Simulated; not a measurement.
GeSe (slab)

```
CELL_PARAMETERS angstrom
3.96286 0.00000 0.00000
0.00000 4.23349 0.00000
0.00000 0.00000 22.70204
ATOMIC_POSITIONS crystal
Ge 0.75000 0.59896 0.20214
Se 0.25000 0.01749 0.19822
Se 0.75000 0.51749 0.31279
Ge 0.25000 0.09896 0.30888
Ge 0.75000 0.09896 0.45590
Se 0.25000 0.51749 0.45199
Se 0.75000 0.01749 0.56656
Ge 0.25000 0.59896 0.56264
```

A point of a scan over the structure, not its minimum; PAW files of the earlier set (soft_1).

Method: DFT PBE+D3(BJ), scalar-relativistic, plane waves, PAW.

> What can the converged valence pseudo-density and electron localisation function tell about the bonding?

Ge–Se (2.54 Å): ρ at the midpoint is about 0.49 e/Å³, with its minimum of 0.44 e/Å³ about 1.1 Å from Ge; the ELF is about 0.70 at the midpoint.

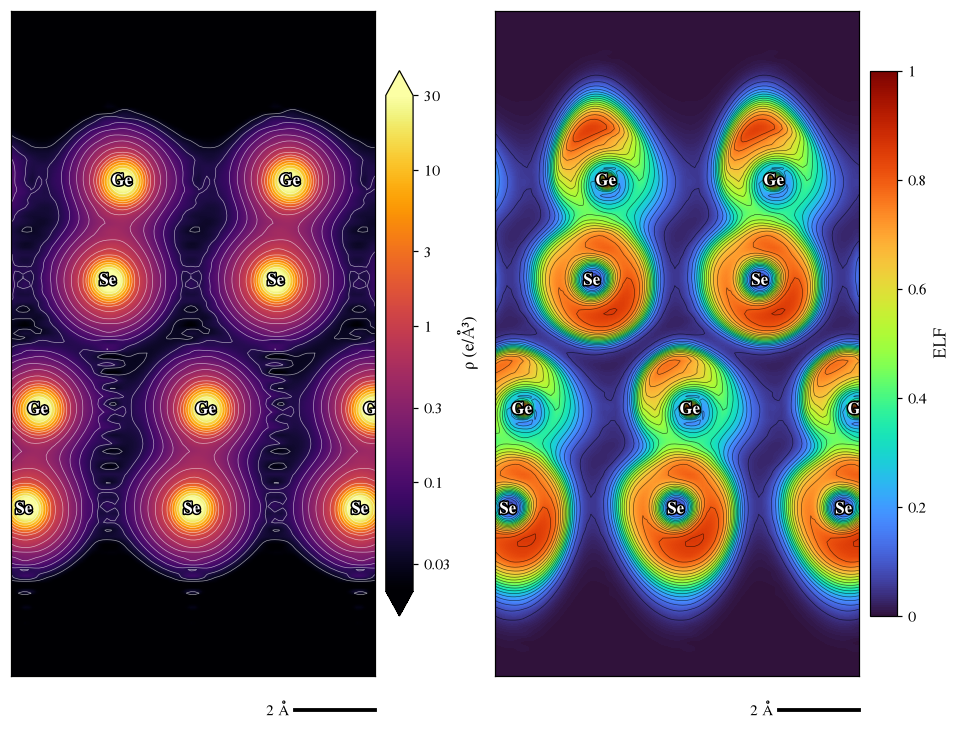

Computed valence pseudo-density and electron localisation function on the (100) plane of the calculation cell, a cut from vacuum to vacuum, in this order. 

In a PAW calculation such maps are meaningful between the atoms, not at the nuclei.

The PBE+D3(BJ) single point behind this (8 atoms in its input) took 60 s on 2 threads of Arm Neoverse N1, with a peak memory of 0.76 GiB. Command: `dft run input.yaml --threads 2 --pin off --max-ram 6144MiB --backend cpu --events-out ev --progress --plain --runs-dir out`. The host was shared, and the program was a development build.
